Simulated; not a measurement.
## TiS2: geometry relaxation (part 2 of 2)

TiS2 (12 atoms in the cell); DFT r2SCAN, scalar-relativistic, plane waves, PAW, no spin polarisation; cutoff 500 eV, 6×6×6 k-mesh, Gaussian smearing of 0.1 eV. The structure derives from a Materials Project entry.

Geometry of the input (Å; fractional positions):
```
0.0000  4.9042  4.9042
4.9042  0.0000  4.9042
4.9042  4.9042  0.0000
Ti 0.1250  0.1250  0.6250
Ti 0.1250  0.6250  0.1250
Ti 0.6250  0.1250  0.1250
Ti 0.1250  0.1250  0.1250
S  0.3724  0.3724  0.3724
S  0.3673  0.8776  0.8776
S  0.8776  0.8776  0.3673
S  0.8776  0.3673  0.8776
S  0.8776  0.8776  0.8776
S  0.8827  0.3724  0.3724
S  0.3724  0.8827  0.3724
S  0.3724  0.3724  0.8827
```

## Output, continued
```
--- Per-component energies (eV) ---
  E_band       = -978.468930
  E_kinetic    = 1939.362186
  E_local      = -6428.668947  (includes V_loc(G=0)·N_el)
  E_nonlocal   = 245.770250
  E_hartree    = 2617.560772
  E_xc         = -1109.384738
  E_vxc        = -1291.443625  (∫ρ·V_xc dr)
  E_paw        = -9096.400624  (= ΣΔE_a)
  E_vpaw       = -750.301667  (= ΣTr[D̂ρ^β])
  E_aug_tail   = 0.000377  (compensation charges beyond the density's cutoff)
  E_vtau       = 71.690739  (kinetic-family band-sum trace: ∫τ·v_τ [+ j·A + Jᵃ·Aᵃ] dr)
  E_ewald      = -5448.190841
  E_core_change = -1.891963  (= ΣΔE_core)
  E_smearing   = -0.001030  (= −TS)
  E_closure    = 0.000000  (closes the sum)
  Σ components = -17281.844557   (vs F -17281.844557, Δ=0.00e0)
--- Forces (eV/Å), atoms counted from 1 ---
  atom   1  Ti     0.00000000    -0.00000000    -0.00000000
  atom   2  Ti     0.00000000    -0.00000000    -0.00000000
  atom   3  Ti     0.00000000    -0.00000000     0.00000000
  atom   4  Ti     0.00000000    -0.00000000    -0.00000000
  atom   5  S      0.00006388     0.00006388     0.00006388
  atom   6  S     -0.00006388     0.00006388     0.00006388
  atom   7  S      0.00006388     0.00006388    -0.00006388
  atom   8  S      0.00006388    -0.00006388     0.00006388
  atom   9  S     -0.00006388    -0.00006388    -0.00006388
  atom  10  S      0.00006388    -0.00006388    -0.00006388
  atom  11  S     -0.00006388     0.00006388    -0.00006388
  atom  12  S     -0.00006388    -0.00006388     0.00006388
  max |Σ_I F_I| component: 8.69e-18 eV/Å
--- Stress (GPa, compression-positive) ---
        0.000571      -0.000000      -0.000000
       -0.000000       0.000571      -0.000000
       -0.000000      -0.000000       0.000571
  P = ⅓ Tr σ = 0.0006 GPa (0.006 kbar)
--- Band table (eV; the first three rows and the last of 16) ---
  k-point 0: bands = ["-52.8742", "-52.8644", "-52.8644", "-52.8644", "-28.1297", "-28.0683", "-28.0683", "-28.0683", "-28.0373", "-28.0373", "-28.0006", "-28.0006", "-28.0006", "-27.9962", "-27.9962", "-27.9962", "-7.0418", "-5.3401", "-5.3361", "-5.3361", "-5.3361", "-5.2575", "-5.2575", "-5.2575", "1.7645", "1.7869", "1.7869", "1.7869", "2.7865", "2.7865", "2.9824", "4.0235", "4.0235", "4.3850", "4.3850", "4.3850", "5.0416", "5.0416", "5.0416", "5.5094", "5.5094", "5.5094", "5.5426", "5.5426", "5.5426", "7.0437", "7.0437", "7.2127", "7.2127", "7.2127", "7.7368", "8.1981", "8.1981", "8.1981", "8.9035", "8.9035", "8.9035", "9.2082", "9.2082", "9.2082"]
  k-point 1: bands = ["-52.8737", "-52.8649", "-52.8644", "-52.8644", "-28.1245", "-28.0668", "-28.0656", "-28.0656", "-28.0364", "-28.0364", "-28.0035", "-28.0035", "-28.0032", "-28.0006", "-27.9968", "-27.9968", "-6.9603", "-5.4810", "-5.3553", "-5.3553", "-5.3455", "-5.2540", "-5.2421", "-5.2421", "1.8935", "1.9047", "1.9047", "2.0626", "2.8127", "2.8127", "3.0417", "3.9746", "3.9746", "4.3148", "4.3244", "4.3244", "4.8727", "4.9920", "4.9920", "5.2530", "5.2963", "5.2963", "5.5752", "5.5752", "5.6273", "6.6388", "7.0011", "7.0011", "7.3884", "7.3884", "7.9230", "8.3061", "8.3061", "8.4025", "8.9013", "8.9023", "8.9023", "9.1862", "9.1862", "9.2035"]
  k-point 2: bands = ["-52.8725", "-52.8660", "-52.8644", "-52.8644", "-28.1131", "-28.0603", "-28.0598", "-28.0598", "-28.0329", "-28.0329", "-28.0213", "-28.0125", "-28.0125", "-28.0006", "-27.9972", "-27.9972", "-6.7368", "-5.8165", "-5.3833", "-5.3833", "-5.3632", "-5.2478", "-5.2218", "-5.2218", "2.2044", "2.2044", "2.2205", "2.7895", "2.8761", "2.8761", "3.1506", "3.7991", "3.7991", "4.2012", "4.2236", "4.2236", "4.4362", "4.5350", "4.5350", "4.7491", "5.3348", "5.3348", "5.6335", "5.6866", "5.6866", "5.8426", "6.8165", "6.8165", "7.6753", "7.6753", "8.2320", "8.5353", "8.5353", "8.5760", "8.8882", "8.8882", "8.8960", "9.1398", "9.1398", "9.1630"]
  k-point 15: bands = ["-52.8693", "-52.8693", "-52.8644", "-52.8644", "-28.0811", "-28.0811", "-28.0438", "-28.0438", "-28.0335", "-28.0335", "-28.0270", "-28.0270", "-28.0130", "-28.0130", "-28.0020", "-28.0020", "-6.1692", "-6.1692", "-5.6652", "-5.6652", "-5.2736", "-5.2736", "-5.1607", "-5.1607", "2.7541", "2.7541", "3.0534", "3.0534", "3.0739", "3.0739", "3.4530", "3.4530", "3.7234", "3.7234", "4.0654", "4.0654", "4.2536", "4.2536", "4.5583", "4.5583", "5.0626", "5.0626", "5.1963", "5.1963", "5.8002", "5.8002", "6.0068", "6.0068", "8.0746", "8.0746", "8.4212", "8.4212", "8.8534", "8.8534", "8.9427", "8.9427", "9.2174", "9.2174", "9.3886", "9.3886"]
--- Relaxed structure (3 steps of the walk, 2 accepted, 1 SCFs on fresh bases) ---
  F+E_penalty+E_count = -17281.84455716 eV   max|allowed force component| = 6.388e-5 eV/Å   (the final SCF, on the basis selected at the relaxed cell)
  cell:  # Å, volume = 236.2361 Å³
    - [-7.643058049343385e-35, 4.906503337832977, 4.906503337832977]
    - [4.906503337832977, 1.5286116098686772e-34, 4.906503337832977]
    - [4.906503337832977, 4.906503337832977, 3.8215290246716945e-35]
  atoms:
    - { symbol: Ti, position: [0.125, 0.125, 0.625] }
    - { symbol: Ti, position: [0.125, 0.625, 0.125] }
    - { symbol: Ti, position: [0.625, 0.125, 0.125] }
    - { symbol: Ti, position: [0.125, 0.125, 0.125] }
    - { symbol: S, position: [0.37231541339828944, 0.37231541339828944, 0.37231541339828944] }
    - { symbol: S, position: [0.36694624019486854, 0.8776845866017103, 0.8776845866017103] }
    - { symbol: S, position: [0.8776845866017103, 0.8776845866017103, 0.36694624019486854] }
    - { symbol: S, position: [0.8776845866017103, 0.36694624019486854, 0.8776845866017103] }
    - { symbol: S, position: [0.8776845866017103, 0.8776845866017103, 0.8776845866017103] }
    - { symbol: S, position: [0.8830537598051315, 0.37231541339828944, 0.37231541339828944] }
    - { symbol: S, position: [0.37231541339828944, 0.8830537598051315, 0.37231541339828944] }
    - { symbol: S, position: [0.37231541339828944, 0.37231541339828944, 0.8830537598051315] }
```

## Trajectory as extended XYZ (Å, eV, eV/Å), 4 frames, from step=1 to step=4
```
12
Lattice="0.0000 4.9042 4.9042 4.9042 0.0000 4.9042 4.9042 4.9042 0.0000" Properties=species:S:1:pos:R:3:forces:R:3 step=1 energy=-17281.84450 pressure_GPa=0.03
Ti    3.6782    3.6782    1.2261    0.0000   0.0000   0.0000
Ti    3.6782    1.2261    3.6782    0.0000   0.0000   0.0000
Ti    1.2261    3.6782    3.6782    0.0000   0.0000   0.0000
Ti    1.2261    1.2261    1.2261    0.0000   0.0000   0.0000
S     3.6529    3.6529    3.6529   -0.0054  -0.0054  -0.0054
S     8.6077    6.1050    6.1050    0.0054  -0.0054  -0.0054
S     6.1050    6.1050    8.6077   -0.0054  -0.0054   0.0054
S     6.1050    8.6077    6.1050   -0.0054   0.0054  -0.0054
S     8.6077    8.6077    8.6077    0.0054   0.0054   0.0054
S     3.6529    6.1556    6.1556   -0.0054   0.0054   0.0054
S     6.1556    3.6529    6.1556    0.0054  -0.0054   0.0054
S     6.1556    6.1556    3.6529    0.0054   0.0054  -0.0054
12
Lattice="0.0000 4.9106 4.9106 4.9106 0.0000 4.9106 4.9106 4.9106 0.0000" Properties=species:S:1:pos:R:3:forces:R:3 step=2 energy=-17281.84396 pressure_GPa=-0.03 accepted=F
Ti    3.6830    3.6830    1.2276    0.0000   0.0000   0.0000
Ti    3.6830    1.2276    3.6830    0.0000   0.0000   0.0000
Ti    1.2276    3.6830    3.6830    0.0000   0.0000   0.0000
Ti    1.2276    1.2276    1.2276    0.0000   0.0000   0.0000
S     3.6544    3.6544    3.6544    0.0140   0.0140   0.0140
S     8.6221    6.1097    6.1097   -0.0140   0.0140   0.0140
S     6.1097    6.1097    8.6221    0.0140   0.0140  -0.0140
S     6.1097    8.6221    6.1097    0.0140  -0.0140   0.0140
S     8.6221    8.6221    8.6221   -0.0140  -0.0140  -0.0140
S     3.6544    6.1668    6.1668    0.0140  -0.0140  -0.0140
S     6.1668    3.6544    6.1668   -0.0140   0.0140  -0.0140
S     6.1668    6.1668    3.6544   -0.0140  -0.0140   0.0140
12
Lattice="0.0000 4.9065 4.9065 4.9065 0.0000 4.9065 4.9065 4.9065 0.0000" Properties=species:S:1:pos:R:3:forces:R:3 step=3 energy=-17281.84452 pressure_GPa=0.00
Ti    3.6799    3.6799    1.2266    0.0000   0.0000   0.0000
Ti    3.6799    1.2266    3.6799    0.0000   0.0000   0.0000
Ti    1.2266    3.6799    3.6799    0.0000   0.0000   0.0000
Ti    1.2266    1.2266    1.2266    0.0000   0.0000   0.0000
S     3.6535    3.6535    3.6535    0.0001   0.0001   0.0001
S     8.6127    6.1068    6.1068   -0.0001   0.0001   0.0001
S     6.1068    6.1068    8.6127    0.0001   0.0001  -0.0001
S     6.1068    8.6127    6.1068    0.0001  -0.0001   0.0001
S     8.6127    8.6127    8.6127   -0.0001  -0.0001  -0.0001
S     3.6535    6.1595    6.1595    0.0001  -0.0001  -0.0001
S     6.1595    3.6535    6.1595   -0.0001   0.0001  -0.0001
S     6.1595    6.1595    3.6535   -0.0001  -0.0001   0.0001
12
Lattice="0.0000 4.9065 4.9065 4.9065 0.0000 4.9065 4.9065 4.9065 0.0000" Properties=species:S:1:pos:R:3:forces:R:3 step=4 energy=-17281.84456 pressure_GPa=0.00
Ti    3.6799    3.6799    1.2266    0.0000   0.0000   0.0000
Ti    3.6799    1.2266    3.6799    0.0000   0.0000   0.0000
Ti    1.2266    3.6799    3.6799    0.0000   0.0000   0.0000
Ti    1.2266    1.2266    1.2266    0.0000   0.0000   0.0000
S     3.6535    3.6535    3.6535    0.0001   0.0001   0.0001
S     8.6127    6.1068    6.1068   -0.0001   0.0001   0.0001
S     6.1068    6.1068    8.6127    0.0001   0.0001  -0.0001
S     6.1068    8.6127    6.1068    0.0001  -0.0001   0.0001
S     8.6127    8.6127    8.6127   -0.0001  -0.0001  -0.0001
S     3.6535    6.1595    6.1595    0.0001  -0.0001  -0.0001
S     6.1595    3.6535    6.1595   -0.0001   0.0001  -0.0001
S     6.1595    6.1595    3.6535   -0.0001  -0.0001   0.0001
```

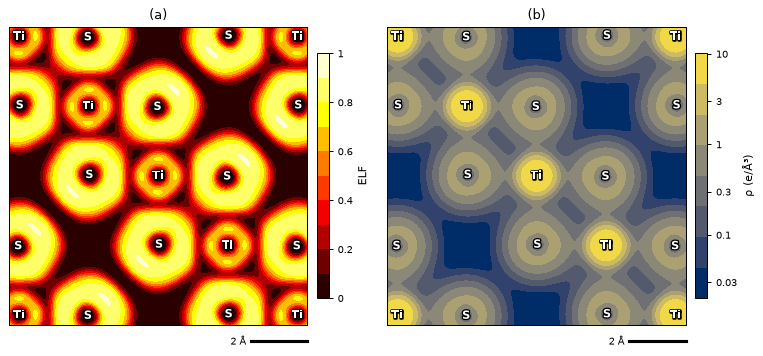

(a) electron localisation function; (b) valence charge density (pseudo) on the (010) plane of the conventional cell. The section cuts through Ti and S sites. Ti–S (2.43 Å): ρ at the midpoint is about 0.49 e/Å³; the ELF is about 0.55 at the midpoint. Away from the nuclei the density in this plane falls to 0.01 e/Å³ at its lowest. The strong features right at Ti lie inside the PAW spheres (semicore, d or f shells) and say nothing about bonding. In a PAW calculation such maps are meaningful between the atoms, not at the nuclei.

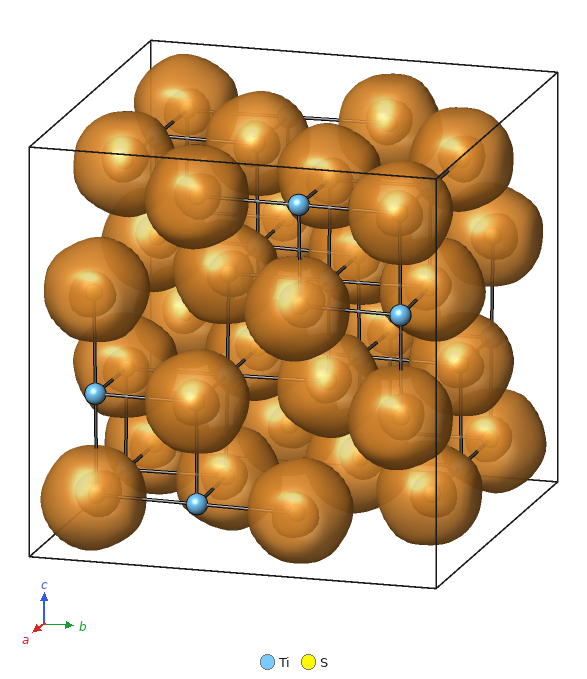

Isosurface of the electron localisation function at 0.7 (orange), seen slightly off an axis. Core shells and regions of very low density are left out. Sticks mark near contacts. The outline is the cell set on symmetry axes. Along the contacts the grid gives the following. Ti–S (2.43 Å): the ELF is about 0.55 at the midpoint.

The r2SCAN cell relaxation behind this (12 atoms in its input) took 20 s of wall time on 8 threads (processor not recorded). Launch command: `dft run input.yaml --threads 8 --pin off --max-ram 22528MiB --backend cpu --events-out ev --progress --plain --runs-dir out`. The program was a development build.
